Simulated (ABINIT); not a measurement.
Rpa calculation, with input and output: ZnS (part 4 of 4)

ZnS (F-43m, 2 atoms in the cell); Kohn-Sham DFT of a periodic cell, PBEsol, PseudoDojo NC SR PBEsol v0.4.1 standard, RPA, no spin polarisation (ABINIT 10.8.3); cutoff 1034.03 eV, 4×4×4 k-mesh, fixed occupations. The structure derives from an entry of the Crystallography Open Database.

Geometry of the input (Å; fractional positions):
```
0.0000  2.7020  2.7020
2.7020  0.0000  2.7020
2.7020  2.7020  0.0000
Zn 0.7500  0.7500  0.7500
S  0.0000  0.0000  0.0000
```

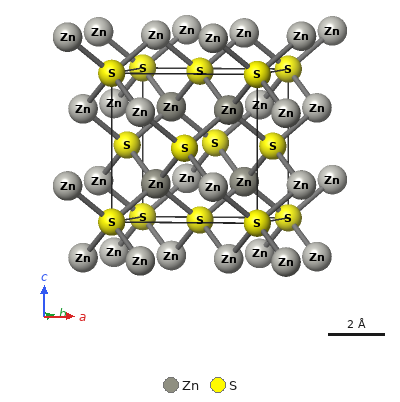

Figure 1. The structure (ball-and-stick view of the cell 4 times as large as that of the calculation, set on its symmetry axes, seen at an oblique angle; neighbours outside the cell are drawn fainter).

**What the program printed, continued**
```
--------------------------------------------------------------------------------
  q-point number  2        q = ( 0.250000, 0.000000, 0.000000) [r.l.u.]
--------------------------------------------------------------------------------
  Average fulfillment of the sum rule on Im[epsilon] for q-point    2 :     67.14  [%]

--------------------------------------------------------------------------------
  q-point number  3        q = ( 0.500000, 0.000000, 0.000000) [r.l.u.]
--------------------------------------------------------------------------------
  Average fulfillment of the sum rule on Im[epsilon] for q-point    3 :     63.62  [%]

--------------------------------------------------------------------------------
  q-point number  4        q = ( 0.250000, 0.250000, 0.000000) [r.l.u.]
--------------------------------------------------------------------------------
  Average fulfillment of the sum rule on Im[epsilon] for q-point    4 :     66.24  [%]

--------------------------------------------------------------------------------
  q-point number  5        q = ( 0.500000, 0.250000, 0.000000) [r.l.u.]
--------------------------------------------------------------------------------
  Average fulfillment of the sum rule on Im[epsilon] for q-point    5 :     63.47  [%]

--------------------------------------------------------------------------------
  q-point number  6        q = (-0.250000, 0.250000, 0.000000) [r.l.u.]
--------------------------------------------------------------------------------
  Average fulfillment of the sum rule on Im[epsilon] for q-point    6 :     64.12  [%]

--------------------------------------------------------------------------------
  q-point number  7        q = ( 0.500000, 0.500000, 0.000000) [r.l.u.]
--------------------------------------------------------------------------------
  Average fulfillment of the sum rule on Im[epsilon] for q-point    7 :     63.05  [%]

--------------------------------------------------------------------------------
  q-point number  8        q = (-0.250000, 0.500000, 0.250000) [r.l.u.]
--------------------------------------------------------------------------------
  Average fulfillment of the sum rule on Im[epsilon] for q-point    8 :     63.01  [%]

== END DATASET(S) ==============================================================
================================================================================

 -outvars: echo values of variables after computation  --------
            acell      1.0000000000E+00  1.0000000000E+00  1.0000000000E+00 Bohr
           etotal1    -2.1999149071E+02
           etotal3     0.0000000000E+00
           etotal4     0.0000000000E+00
           etotal5     0.0000000000E+00
            fcart1    -0.0000000000E+00 -0.0000000000E+00 -0.0000000000E+00
                      -0.0000000000E+00 -0.0000000000E+00 -0.0000000000E+00
            fcart3     0.0000000000E+00  0.0000000000E+00  0.0000000000E+00
                       0.0000000000E+00  0.0000000000E+00  0.0000000000E+00
            fcart4     0.0000000000E+00  0.0000000000E+00  0.0000000000E+00
                       0.0000000000E+00  0.0000000000E+00  0.0000000000E+00
            fcart5     0.0000000000E+00  0.0000000000E+00  0.0000000000E+00
                       0.0000000000E+00  0.0000000000E+00  0.0000000000E+00
            rprim      0.0000000000E+00  5.1060399887E+00  5.1060399887E+00
                       5.1060399887E+00  0.0000000000E+00  5.1060399887E+00
                       5.1060399887E+00  5.1060399887E+00  0.0000000000E+00
           strten1     7.1970279597E-05  7.1970279597E-05  7.1970279597E-05
                       0.0000000000E+00  0.0000000000E+00  0.0000000000E+00
           strten3     0.0000000000E+00  0.0000000000E+00  0.0000000000E+00
                       0.0000000000E+00  0.0000000000E+00  0.0000000000E+00
           strten4     0.0000000000E+00  0.0000000000E+00  0.0000000000E+00
                       0.0000000000E+00  0.0000000000E+00  0.0000000000E+00
           strten5     0.0000000000E+00  0.0000000000E+00  0.0000000000E+00
                       0.0000000000E+00  0.0000000000E+00  0.0000000000E+00
           xangst      4.0529999972E+00  4.0529999972E+00  4.0529999972E+00
                       0.0000000000E+00  0.0000000000E+00  0.0000000000E+00
             xred      7.5000000000E-01  7.5000000000E-01  7.5000000000E-01
                       0.0000000000E+00  0.0000000000E+00  0.0000000000E+00
 Calculation completed.
```

The ABINIT run behind this (2 atoms in its input) took 3.6 min of wall time on 4 MPI ranks of Arm Neoverse V2. Command: `mpirun --bind-to none -np 4 abinit run.abi > log 2>&1`. The host was shared with other jobs, which can slow a run.
